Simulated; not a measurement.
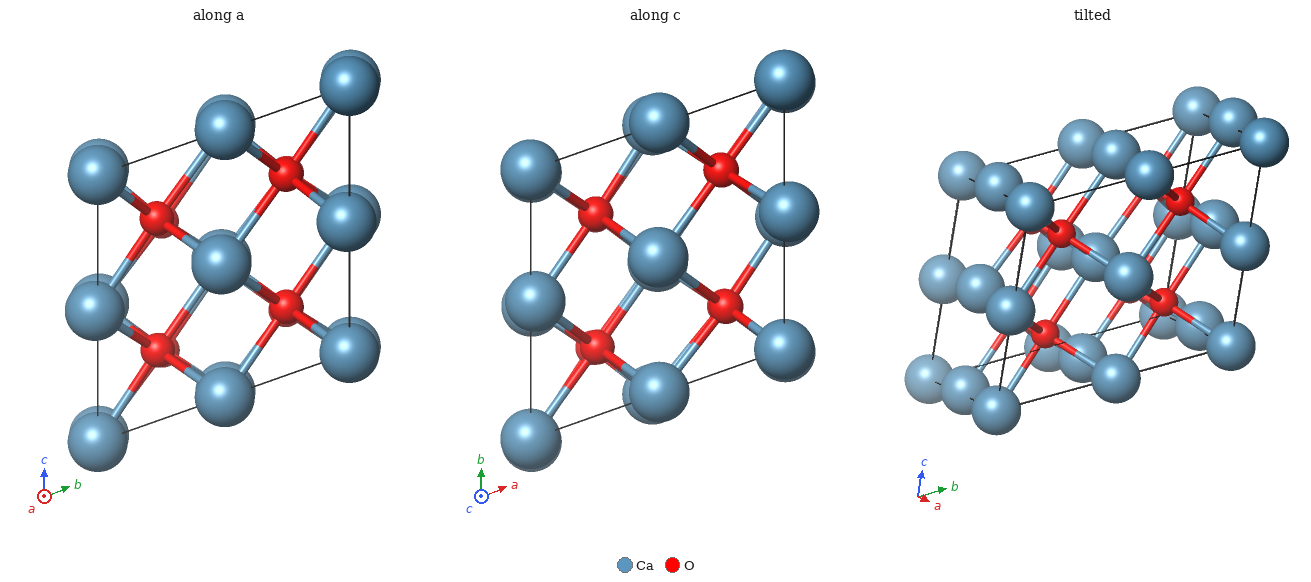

Shown here is a ball-and-stick view of the crystal, taken along the a axis, along the c axis and slightly off an axis. Atoms at the boundary of the unit cell (the box) are drawn once for each face, edge or corner they touch.

The box has a = 6.950 Å, b = 6.950 Å, c = 6.950 Å, α = 60.00°, β = 60.00°, γ = 60.00°.

Pairs joined by sticks: Ca–O up to 2.95 Å (cut-off distances).

The composition is CaO.

Q: Describe the environment of the Ca atoms.

A: Each Ca has six O in a distorted octahedral arrangement at about 2.3 to 2.6 Å.

Q: How is O coordinated?

A: Each O has six Ca in a distorted octahedral arrangement at about 2.3 to 2.6 Å.

Q: Describe the bonded network.

A: The bonds build a three-dimensional framework.

Q: From which higher-symmetry structure does this one deviate slightly?

A: It is a distorted form of a face-centred cubic structure, space group Fm-3m (No. 225) within 0.45 Å: rock salt (NaCl type).

Provenance: a measured structure from the Crystallography Open Database. The cell is a frame of a molecular-dynamics run on it. It was run through an electronic-structure code as a DFT input.

At this level of theory the cell isn't at rest (force components up to 0.8 eV/Å), so its distances can differ from those at equilibrium, the more so the softer the solid.
